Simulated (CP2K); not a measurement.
# La (P6_3/mmc) in CP2K: further runs

One crystal, La, is run at these levels: PBE; tasks: band structure.

Program: CP2K 2026.2. These are calculated values, not measurements. Logs are shortened: lines on timing, memory, paths and dates and some standing lists are left out, and cuts for length are marked.

## Step 1: The crystal as given

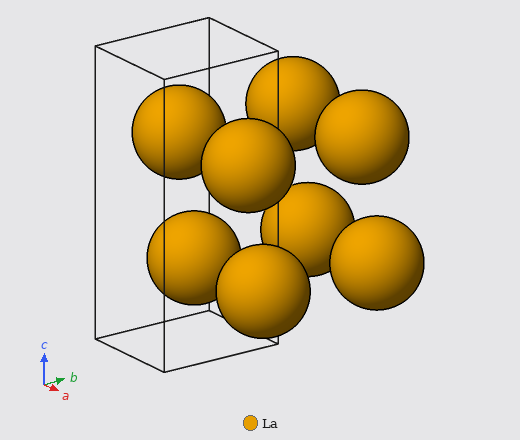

The structure, seen slightly off an axis (lanthanum amber).

This isn't the form of La at room conditions, which is double hcp.

## Step 2: Band structure, PBE

Contents of la_bands.inp:

```
&GLOBAL
  PROJECT la_bands
  RUN_TYPE ENERGY_FORCE
  PRINT_LEVEL LOW
&END GLOBAL
&FORCE_EVAL
  METHOD QS
  STRESS_TENSOR ANALYTICAL
  &DFT
    BASIS_SET_FILE_NAME BASIS_MOLOPT_UCL
    POTENTIAL_FILE_NAME GTH_POTENTIALS
    &MGRID
      CUTOFF 450
      REL_CUTOFF 60
      NGRIDS 5
    &END MGRID
    &QS
      METHOD GPW
      EPS_DEFAULT 1.0E-10
    &END QS
    &KPOINTS
      SCHEME MONKHORST-PACK 8 8 5
      GAMMA_CENTERED T
      SYMMETRY T
      SYMMETRY_BACKEND SPGLIB
    &END KPOINTS
    &SCF
      SCF_GUESS ATOMIC
      EPS_SCF 1.0E-6
      MAX_SCF 100
      ADDED_MOS 20
      CHOLESKY OFF
      EPS_EIGVAL 1.0E-7
      &DIAGONALIZATION ON
        ALGORITHM STANDARD
      &END DIAGONALIZATION
      &MIXING ON
        METHOD BROYDEN_MIXING
        ALPHA 0.4
        BETA 1.5
        NBUFFER 8
      &END MIXING
      &SMEAR ON
        METHOD FERMI_DIRAC
        ELECTRONIC_TEMPERATURE [K] 580.226
      &END SMEAR
    &END SCF
    &XC
      &XC_FUNCTIONAL PBE
      &END XC_FUNCTIONAL
    &END XC
    &PRINT
      &KPOINTS ON
      &END KPOINTS
      &MULLIKEN ON
      &END MULLIKEN
      &MO ON
        ENERGIES T
        OCCUPATION_NUMBERS T
        &EACH
          QS_SCF 0
        &END EACH
        ADD_LAST NUMERIC
      &END MO
      &BAND_STRUCTURE
        FILE_NAME bands.bs
        ADDED_MOS 6
        &KPOINT_SET
          UNITS B_VECTOR
          NPOINTS 8
          SPECIAL_POINT GAMMA 0.00000000 0.00000000 0.00000000
          SPECIAL_POINT M 0.50000000 0.00000000 0.00000000
          SPECIAL_POINT K 0.33333333 0.33333333 0.00000000
          SPECIAL_POINT GAMMA 0.00000000 0.00000000 0.00000000
          SPECIAL_POINT A 0.00000000 0.00000000 0.50000000
          SPECIAL_POINT L 0.50000000 0.00000000 0.50000000
          SPECIAL_POINT H 0.33333333 0.33333333 0.50000000
          SPECIAL_POINT A 0.00000000 0.00000000 0.50000000
        &END KPOINT_SET
        &KPOINT_SET
          UNITS B_VECTOR
          NPOINTS 8
          SPECIAL_POINT L 0.50000000 0.00000000 0.50000000
          SPECIAL_POINT M 0.50000000 0.00000000 0.00000000
        &END KPOINT_SET
        &KPOINT_SET
          UNITS B_VECTOR
          NPOINTS 8
          SPECIAL_POINT K 0.33333333 0.33333333 0.00000000
          SPECIAL_POINT H 0.33333333 0.33333333 0.50000000
        &END KPOINT_SET
      &END BAND_STRUCTURE
    &END PRINT
  &END DFT
  &SUBSYS
    &CELL
      A 3.7500000000 0.0000000000 0.0000000000
      B -1.8750000000 3.2475952642 0.0000000000
      C 0.0000000000 0.0000000000 6.0700000000
      PERIODIC XYZ
    &END CELL
    &COORD
      SCALED
      La  0.6666666667 0.3333333333 0.7500000000
      La  0.3333333333 0.6666666667 0.2500000000
    &END COORD
    &KIND La
      BASIS_SET DZVP-MOLOPT-SR-GTH-q11
      POTENTIAL GTH-PBE-q11
    &END KIND
    &PRINT
      &ATOMIC_COORDINATES ON
      &END ATOMIC_COORDINATES
      &CELL ON
      &END CELL
    &END PRINT
  &END SUBSYS
  &PRINT
    &FORCES ON
    &END FORCES
    &STRESS_TENSOR ON
    &END STRESS_TENSOR
  &END PRINT
&END FORCE_EVAL
```

Potentials or basis: GTH_POTENTIALS La GTH-PBE-q11; DZVP-MOLOPT-SR-GTH basis.

The run is started by

```sh
$ OMP_NUM_THREADS=1 cp2k.psmp -i la_bands.inp -o la_bands.out
```

la_bands.out:

```text

 CP2K| version string:                                       CP2K version 2026.2
 CP2K| Input file name                                              la_bands.inp

 GLOBAL| Force Environment number                                              1
 GLOBAL| Basis set file name                                    BASIS_MOLOPT_UCL
 GLOBAL| Potential file name                                      GTH_POTENTIALS
 GLOBAL| MM Potential file name                                     MM_POTENTIAL
 GLOBAL| Coordinate file name                                      __STD_INPUT__
 GLOBAL| Method name                                                        CP2K
 GLOBAL| Project name                                                   la_bands
 GLOBAL| Run type                                                   ENERGY_FORCE
 GLOBAL| FFT library                                                       FFTW3
[... 6 lines left out ...]
 GLOBAL| Total number of message passing processes                             1
 GLOBAL| Number of threads for this process                                    1
 GLOBAL| CPU model name                          AMD EPYC 7R43 64-Core Processor

 CELL| Volume [angstrom^3]:                                            73.923387
 CELL| Vector a [angstrom]:       3.750     0.000     0.000   |a| =     3.750000
 CELL| Vector b [angstrom]:      -1.875     3.248     0.000   |b| =     3.750000
 CELL| Vector c [angstrom]:       0.000     0.000     6.070   |c| =     6.070000
 CELL| Angle (b,c), alpha [degree]:                                    90.000000
 CELL| Angle (a,c), beta  [degree]:                                    90.000000
 CELL| Angle (a,b), gamma [degree]:                                   120.000000
 CELL| Numerically orthorhombic:                                              NO
 CELL| Periodicity                                                           XYZ

 CELL_REF| Volume [angstrom^3]:                                        73.923387
 CELL_REF| Vector a [angstrom     3.750     0.000     0.000   |a| =     3.750000
 CELL_REF| Vector b [angstrom    -1.875     3.248     0.000   |b| =     3.750000
 CELL_REF| Vector c [angstrom     0.000     0.000     6.070   |c| =     6.070000
 CELL_REF| Angle (b,c), alpha [degree]:                                90.000000
 CELL_REF| Angle (a,c), beta  [degree]:                                90.000000
 CELL_REF| Angle (a,b), gamma [degree]:                               120.000000
 CELL_REF| Numerically orthorhombic:                                          NO
 CELL_REF| Periodicity                                                       XYZ
[... 9 lines left out ...]
 TOTAL NUMBERS AND MAXIMUM NUMBERS

  Total number of            - Atomic kinds:                                   1
                             - Atoms:                                          2
                             - Shell sets:                                     2
                             - Shells:                                        16
                             - Primitive Cartesian functions:                 14
                             - Cartesian basis functions:                     62
                             - Spherical basis functions:                     52

  Maximum angular momentum of- Orbital basis functions:                        3
                             - Local part of the GTH pseudopotential:          2
                             - Non-local part of the GTH pseudopotential:      3

 MODULE QUICKSTEP: ATOMIC COORDINATES IN ANGSTROM

   Atom Kind Element         X             Y             Z       Z(eff)     Mass
      1    1 La   57      1.875000      1.082532      4.552500  11.0000 138.9055
      2    1 La   57     -0.000000      2.165064      1.517500  11.0000 138.9055

 SCF PARAMETERS         Density guess:                                    ATOMIC
[... 9 lines left out ...]
                        --------------------------------------------------------
                        level_shift [a.u.]:                             0.000000
                        added MOs                                        20    0
                        --------------------------------------------------------
                        Mixing method:                            BROYDEN_MIXING
[... 11 lines left out ...]
 *******************************************************************************
 BRILLOUIN| K-point scheme                                        Monkhorst-Pack
 BRILLOUIN| K-Point grid                                             8    8    5
 BRILLOUIN| Gamma-centered k-point mesh                                     ON
 BRILLOUIN| K-point symmetry accuracy                               0.100000E-05
 BRILLOUIN| K-Point point group symmetrization                                ON
 BRILLOUIN| Symmetry backend                                             SPGLIB
 BRILLOUIN| Symmetry reduction method                                    SPGLIB
 BRILLOUIN| Wavefunction type                                            COMPLEX
 BRILLOUIN| List of Kpoints [2 Pi/Bohr]                                       30
 BRILLOUIN| Number           Weight            X              Y              Z
 BRILLOUIN|     1           0.03750       -0.37500       -0.37500       -0.40000
 BRILLOUIN|     2           0.03750       -0.37500       -0.37500       -0.20000
 BRILLOUIN|     3           0.01875       -0.37500       -0.37500        0.00000
 BRILLOUIN|     4           0.07500       -0.37500       -0.12500       -0.40000
 BRILLOUIN|     5           0.07500       -0.37500       -0.12500       -0.20000
 BRILLOUIN|     6           0.03750       -0.37500       -0.12500        0.00000
[... 22 lines left out ...]
 BRILLOUIN|    29           0.01875        0.00000        0.50000       -0.20000
 BRILLOUIN|    30           0.00937        0.00000        0.50000        0.00000
 *******************************************************************************

 Extrapolation method: initial_guess

 Number of electrons:                                                         22
 Number of occupied orbitals:                                                 11
 Number of molecular orbitals:                                                31

 Number of orbital functions:                                                 52
 Number of independent orbital functions:                                     52

 SCF WAVEFUNCTION OPTIMIZATION

  Step     Update method      Time    Convergence         Total energy    Change
  ------------------------------------------------------------------------------
     1 NoMix/Diag. 0.40E+00    5.0     1.29338040       -64.0885914068 -6.41E+01
     2 Broy./Diag. 0.40E+00    6.2     0.00544096       -63.6438644249  4.45E-01
     3 Broy./Diag. 0.40E+00    6.3     0.01596052       -63.4178948724  2.26E-01
     4 Broy./Diag. 0.40E+00    6.4     0.00086586       -63.3426037283  7.53E-02
     5 Broy./Diag. 0.40E+00    6.4     0.00055358       -63.3375941078  5.01E-03
     6 Broy./Diag. 0.40E+00    6.2     0.00038483       -63.3397550406 -2.16E-03
     7 Broy./Diag. 0.40E+00    6.3     0.00010254       -63.3410934336 -1.34E-03
     8 Broy./Diag. 0.40E+00    6.3     0.00003239       -63.3413466015 -2.53E-04
     9 Broy./Diag. 0.40E+00    6.3     0.00001045       -63.3414796742 -1.33E-04
    10 Broy./Diag. 0.40E+00    6.2     0.00000487       -63.3414945867 -1.49E-05
    11 Broy./Diag. 0.40E+00    6.2     0.00000021       -63.3415077673 -1.32E-05

  *** SCF run converged in    11 steps ***

  Electronic density on regular grids:        -21.9999999997        0.0000000003
  Core density on regular grids:               21.9999999973       -0.0000000027
  Total charge density on r-space grids:       -0.0000000024
  Total charge density g-space grids:          -0.0000000024

  Overlap energy of the core charge distribution:               0.00000000000000
  Self energy of the core charge distribution:               -127.60175627902527
  Core Hamiltonian energy:                                     25.11273613723278
  Hartree energy:                                              47.88285349058400
  Exchange-correlation energy:                                 -8.73415218108584
  Electronic entropic energy:                                  -0.00118893436182
  Fermi energy:                                                 0.33985665421464

  Total energy:                                               -63.34150776733091
  Total energy (extrapolated to T->0):                        -63.34091330015000

 MO| EIGENVALUES AND OCCUPATION NUMBERS FOR K POINT 1
 MO|
 MO|  Index      Eigenvalue [a.u.]        Eigenvalue [eV]             Occupation
 MO|      1              -0.898021             -24.436404               2.000000
 MO|      2              -0.897717             -24.428129               2.000000
 MO|      3              -0.294194              -8.005422               2.000000
 MO|      4              -0.292647              -7.963317               2.000000
 MO|      5              -0.281099              -7.649091               2.000000
 MO|      6              -0.276718              -7.529881               2.000000
[... 504 lines left out ...]
 MO|     30               0.565156              15.378685               0.000000
 MO|     31               0.570534              15.525019               0.000000
 MO| Sum:                                                              22.805660
 MO| E(Fermi):            0.339857 a.u.          9.247970 eV

 [... the levels of further k-points ...]

 !-----------------------------------------------------------------------------!
                     Mulliken Population Analysis

 #  Atom  Element  Kind  Atomic population                           Net charge
       1     La       1         11.000000                             -0.000000
       2     La       1         11.000000                             -0.000000
 # Total charge                             22.000000                 -0.000000

 !-----------------------------------------------------------------------------!

 KPOINTS| Band Structure Calculation
 KPOINTS| Number of k-point sets                                               3
 KPOINTS| Number of added MOs/bands                                            6
 KPOINTS| Number of k-points in set    1                                      57
 KPOINTS| In units of b-vector [2pi/Bohr]
 KPOINTS| Special point     1       GAMMA     0.000000     0.000000     0.000000
 KPOINTS| Special point     2           M     0.500000     0.000000     0.000000
 KPOINTS| Special point     3           K     0.333333     0.333333     0.000000
 KPOINTS| Special point     4       GAMMA     0.000000     0.000000     0.000000
 KPOINTS| Special point     5           A     0.000000     0.000000     0.500000
 KPOINTS| Special point     6           L     0.500000     0.000000     0.500000
 KPOINTS| Special point     7           H     0.333333     0.333333     0.500000
 KPOINTS| Special point     8           A     0.000000     0.000000     0.500000
 KPOINTS| Number of k-points in set    2                                       9
 KPOINTS| In units of b-vector [2pi/Bohr]
 KPOINTS| Special point     1           L     0.500000     0.000000     0.500000
 KPOINTS| Special point     2           M     0.500000     0.000000     0.000000
 KPOINTS| Number of k-points in set    3                                       9
 KPOINTS| In units of b-vector [2pi/Bohr]
 KPOINTS| Special point     1           K     0.333333     0.333333     0.000000
 KPOINTS| Special point     2           H     0.333333     0.333333     0.500000

 ENERGY| Total FORCE_EVAL ( QS ) energy [hartree]            -63.341504249127716

 FORCES| Atomic forces [hartree/bohr]
 FORCES|   Atom     x               y               z               |f|
 FORCES|      1  3.46746657E-09 -6.87983900E-10 -3.05617542E-08   3.07655240E-08
 FORCES|      2 -3.46747046E-09  6.87988316E-10  3.05617443E-08   3.07655147E-08
 FORCES| Sum    -3.88594633E-15  4.41508857E-15 -9.96577300E-15
 FORCES| Total atomic force                                       1.15719582E-14

 STRESS| Analytical stress tensor [bar]
 STRESS|                        x                   y                   z
 STRESS|      x        2.20628788259E+04  -6.14708847343E-02   3.90258093216E-08
 STRESS|      y       -6.14708847343E-02   2.20628161190E+04  -2.59185242330E-08
 STRESS|      z        3.90258093216E-08  -2.59185242330E-08   2.30728086875E+04
 STRESS| 1/3 Trace                                             2.23995012108E+04
 STRESS| Determinant                                           1.12311335169E+13

 STRESS| Eigenvectors and eigenvalues of the analytical stress tensor [bar]
 STRESS|                        1                   2                   3
 STRESS| Eigenvalues   2.20627784673E+04   2.20629164776E+04   2.30728086875E+04
 STRESS|      x           0.522319903006      0.852749622646      0.000000000039
 STRESS|      y           0.852749622646     -0.522319903006     -0.000000000026
 STRESS|      z           0.000000000002     -0.000000000046      1.000000000000
```

Run time: 94 s. Hardware: 1 thread of AMD EPYC 7R43 (Zen 3), shared host; peak memory 0.4 GiB.

What came out:

```
Free energy            : -1723.6100 eV
Pressure               : 2.2 GPa
Band gap on the k mesh : none (metal or under the smearing width)
```

Stress tensor (GPa, compression positive):
```
2.21 0.00 0.00
0.00 2.21 0.00
0.00 0.00 2.31
```

Levels at the corners of the path, in eV from the Fermi level:
| point | band 7 | band 8 | band 9 | band 10 | band 11 | band 12 | band 13 | band 14 | band 15 | band 16 |
| --- | --- | --- | --- | --- | --- | --- | --- | --- | --- | --- |
| Γ | -16.09 | -16.07 | -3.28 | -1.82 | 1.35 | 1.35 | 1.35 | 1.98 | 1.98 | 2.45 |
| M | -16.41 | -16.26 | -1.69 | -1.22 | -1.22 | 1.17 | 1.33 | 1.50 | 2.17 | 3.67 |
| K | -16.62 | -16.62 | -1.36 | -0.02 | -0.02 | 0.21 | 0.96 | 0.96 | 2.33 | 3.74 |
| Γ | -16.09 | -16.07 | -3.28 | -1.82 | 1.35 | 1.35 | 1.35 | 1.98 | 1.98 | 2.45 |
| A | -16.19 | -16.19 | -1.94 | -1.94 | 0.74 | 0.74 | 1.33 | 1.33 | 1.33 | 1.33 |
| L | -16.43 | -16.43 | -1.73 | -1.73 | -0.43 | -0.43 | 2.55 | 2.55 | 2.55 | 2.55 |
| H | -16.31 | -16.31 | -0.67 | -0.67 | -0.25 | -0.25 | 1.05 | 1.05 | 2.19 | 2.19 |
| A | -16.19 | -16.19 | -1.94 | -1.94 | 0.74 | 0.74 | 1.33 | 1.33 | 1.33 | 1.33 |
| L | -16.43 | -16.43 | -1.73 | -1.73 | -0.43 | -0.43 | 2.55 | 2.55 | 2.55 | 2.55 |
| M | -16.41 | -16.26 | -1.69 | -1.22 | -1.22 | 1.17 | 1.33 | 1.50 | 2.17 | 3.67 |
| K | -16.62 | -16.62 | -1.36 | -0.02 | -0.02 | 0.21 | 0.96 | 0.96 | 2.33 | 3.74 |
| H | -16.31 | -16.31 | -0.67 | -0.67 | -0.25 | -0.25 | 1.05 | 1.05 | 2.19 | 2.19 |

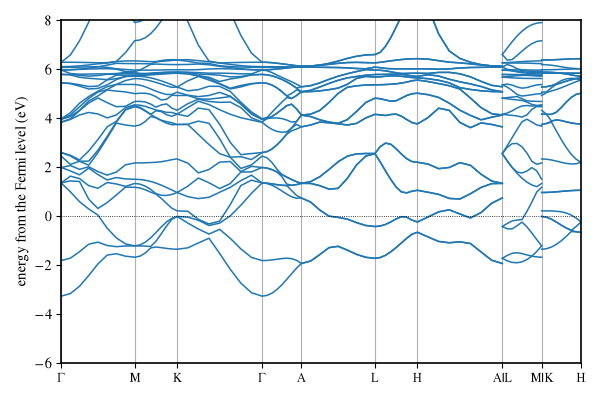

Bands along the path. Deeper bands lie below the picture.

Caveat: spin-orbit coupling is left out, which moves the levels of the heavy elements; the basis of atomic orbitals isn't converged, which shifts pressures, moduli and gaps.

(Part 1 of 2 ends here.)
